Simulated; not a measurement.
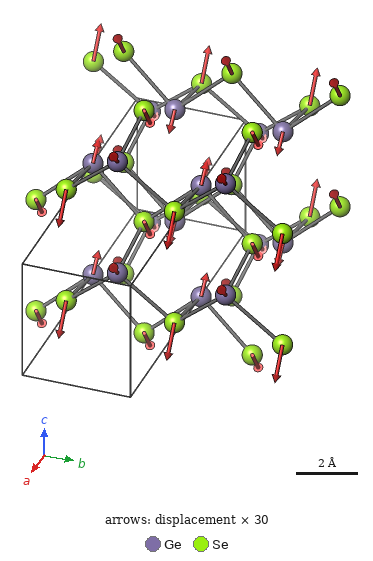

This is a relaxation of a crystal of GeSe (set up in Pnma). The starting structure is drawn; red arrows show the displacements (the part carried along by the change of the cell is left out), 30 times their true length.

The picture is a ball-and-stick view of the cell of the calculation, repeated 1 × 2 × 2 with one cell outlined, seen from a free direction.

Level of theory: DFT PBEsol, scalar-relativistic, plane waves, PAW. (plane-wave cutoff 420 eV; k-point mesh 4 × 8 × 6; occupations gaussian; smearing width 0.02 eV; no spin polarisation; cell and atoms relaxed; force threshold 0.005 eV/Å; at most 80 steps)

What did the optimiser do to the structure, and how much energy did it gain?

The largest moves relative to the cell, 0.044 Å, are those of Se atoms. Largest moves by element: Se 0.044 Å, Ge 0.028 Å. Cell: a 10.833 → 10.714 Å (−1.1 %), b 3.836 → 3.854 Å (+0.5 %), c 4.395 → 4.262 Å (−3.0 %). Volume −3.6 %. Near-neighbour distances that change, for instance: Ge–Se 2.576 → 2.586 Å. The space group stays Pnma (No. 62). The energy falls by 28.5 meV per cell of the calculation in 5 accepted moves (8 points after the start). Largest force component: 0.056 eV/Å at the start, 0.0033 eV/Å at the end. Pressure: −0.72 GPa at the start and 0.01 GPa at the end. The line search rejected the trial steps at points 1, 3 of the run, counted from 0. At 1 point the geometry stayed and the basis and grid were re-selected for the new cell (energy shift of 0.9 meV per cell of the calculation at most each time).

Limits of the set-up: without a dispersion correction the spacing of layers or molecules that only dispersion holds together is unreliable.

A run of the PBEsol cell relaxation behind this (8 atoms in its input) needed 4.3 min (wall time) on one thread of Intel Xeon 6975P-C (Granite Rapids), with a peak memory of 0.89 GiB. The command was `dft run input.yaml --threads 1 --pin off --max-ram 2560MiB --backend cpu --events-out ev --progress --plain --runs-dir out`. The host was shared with other jobs. The program was a development build.
